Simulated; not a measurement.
```
CELL_PARAMETERS angstrom
3.18141 0.00000 0.00000
-1.59071 2.75518 0.00000
0.00000 0.00000 48.34140
ATOMIC_POSITIONS crystal
S 0.33333 0.66667 0.15515
W 0.66667 0.33333 0.18740
S 0.33333 0.66667 0.21966
S 0.66667 0.33333 0.29032
W 0.33333 0.66667 0.32259
S 0.66667 0.33333 0.35484
S 0.33333 0.66667 0.64516
W 0.66667 0.33333 0.67741
S 0.33333 0.66667 0.70968
S 0.66667 0.33333 0.78034
W 0.33333 0.66667 0.81260
S 0.66667 0.33333 0.84485
```

All numbers below come from an electronic-structure code, DFT r2SCAN, scalar-relativistic, plane waves, PAW.

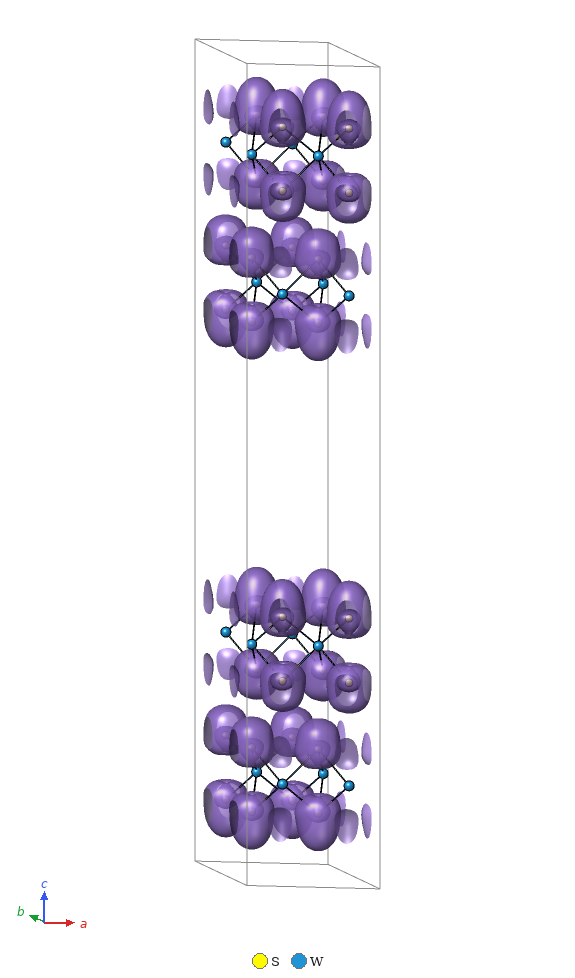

WS2 (slab). Isosurface of the ELF at 0.7 (purple), seen slightly off an axis. Only the valence region is drawn (cores and ρ < 0.01 e/Å³ removed). Sticks mark near contacts.

Core electrons are frozen (PAW), and the valence fields are smoothed inside the atomic spheres.

### Identify the bonds, lone pairs and shells in this picture.

The surface consists of eight regions wrapped around S (the valence shell of each), counted in one cell of 12 atoms. Counts are for one cell; the picture repeats the cell along the surface.

Values along some short contacts:
W–S (2.41 Å): the ELF peaks at about 0.85 in the valence shell of S, 0.8 Å from its nucleus, and is about 0.50 at the midpoint.

Timing: the r2SCAN single point behind this (12 atoms in its input) needed 1.7 min of wall time on 2 threads of Intel Xeon at 2.5 GHz (Skylake/Cascade Lake), with a peak memory of 1.5 GiB. The command was `dft run input.yaml --threads 2 --pin off --max-ram 5120MiB --backend cpu --events-out ev --progress --plain --runs-dir out`. The host was shared, so the time is rough. The program was a development build.
